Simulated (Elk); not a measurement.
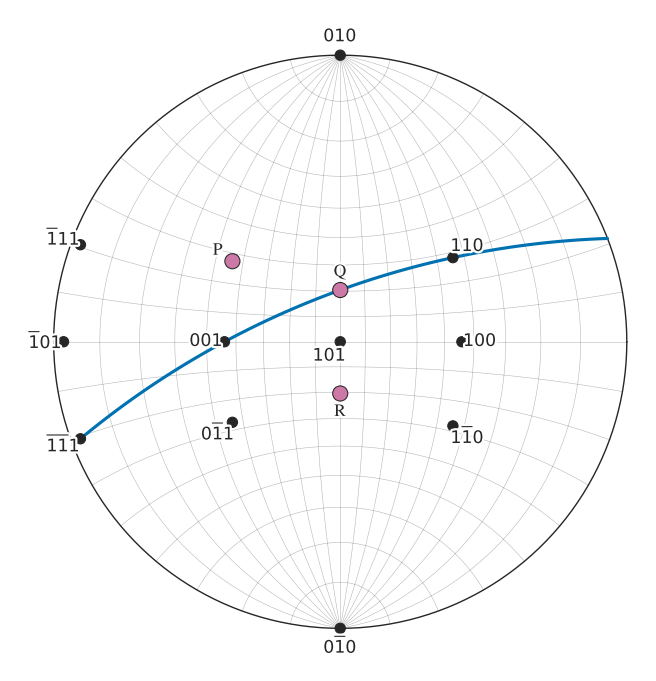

Crystal: Ge, the input geometry of an electronic-structure calculation (not necessarily at equilibrium). Stereographic projection of plane normals (upper hemisphere) centred on (1 0 1). All values are computed from the atomic coordinates in the standard setting (tolerance 0.002 Å).

a = 2.794 Å, b = 5.201 Å, c = 2.698 Å, α = 90.00°, β = 90.00°, γ = 90.00°.

Q: Index the poles marked P, Q, R.

A: P is (0 1 1), 50.3° from the centre; Q is (1 1 1), 20.5° from the centre; R is (1 −1 1), 20.5° from the centre.

Q: Which zone does the coloured great circle trace?

A: The zone [1 −1 0]: its poles satisfy h − k = 0.

Q: What is the angle between the normals of (0 1 1) and (−1 1 1), and what are their d_hkl = 1/|g|?

A: 40.6°; d = 2.395 Å and 1.819 Å.

Timing: the calculation behind this took 52 s of wall time on one thread (processor not recorded).
